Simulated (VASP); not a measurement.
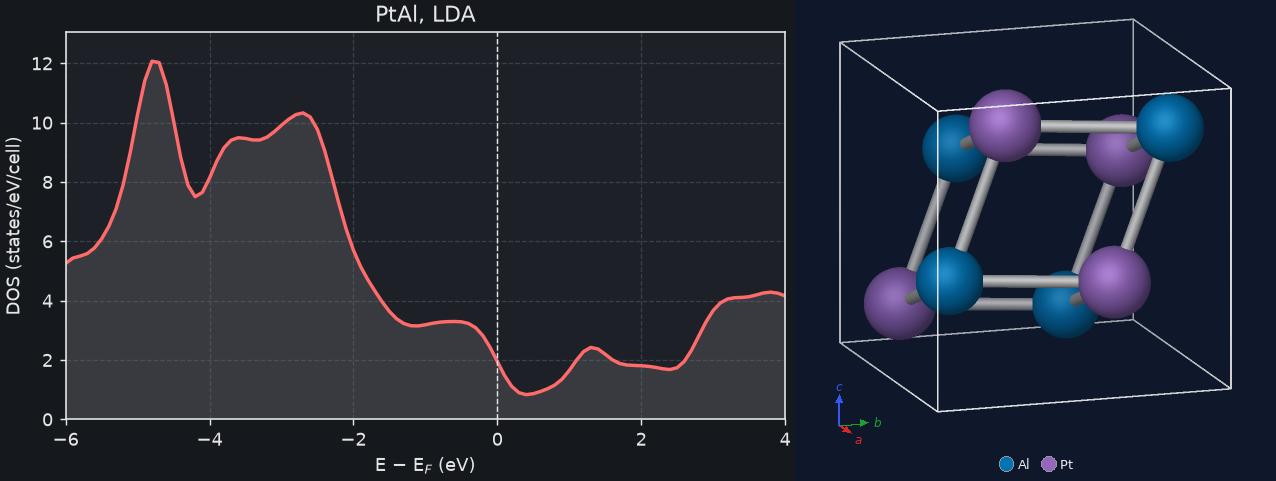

Density of states, beside the structure. Energies are counted from the Fermi level. The DOS curve is built from the levels of the k mesh with Gaussians 0.55 eV wide, which also blur the band edges; ripples of that width can come from the mesh.

System: PtAl, space group P2_13 (No. 198), 8 atoms in the cell.

```
Al Pt
1.0
     4.86785    0.00000    0.00000
     0.00000    4.86785    0.00000
     0.00000    0.00000    4.86785
Al Pt
4 4
Direct
  0.84415 0.84415 0.84415
  0.65585 0.15585 0.34415
  0.34415 0.65585 0.15585
  0.15585 0.34415 0.65585
  0.15404 0.15404 0.15404
  0.34596 0.84596 0.65404
  0.65404 0.34596 0.84596
  0.84596 0.65404 0.34596
```

Computed with VASP: LDA, VASP PAW LDA potentials, release 64 (Al, Pt), no spin polarisation, no spin-orbit coupling, 8×8×8 k mesh, 520 eV cutoff, Methfessel-Paxton smearing of 0.1 eV.

Question: Metal or insulator, and how many states lie at the Fermi level?

Answer: It is a metal. The density of states is about 2 per eV and cell at the Fermi level (mean within 0.1 eV) and changes fast nearby: within 0.3 eV it runs from 0.9 to 3.1 per eV and cell.

Spin-orbit coupling is left out, which matters for Pt. The cell is at −4 GPa in this functional. The cell was derived from a database entry in an earlier step, so it needn't be the measured one.

Cost: the LDA band structure behind this (8 atoms in its input) took 1.7 min of wall time on 4 MPI ranks of Intel Xeon Platinum 8488C (Sapphire Rapids). Command: `mpirun -np 4 vasp_std > vasp.out`. The host was shared, so the time is rough.
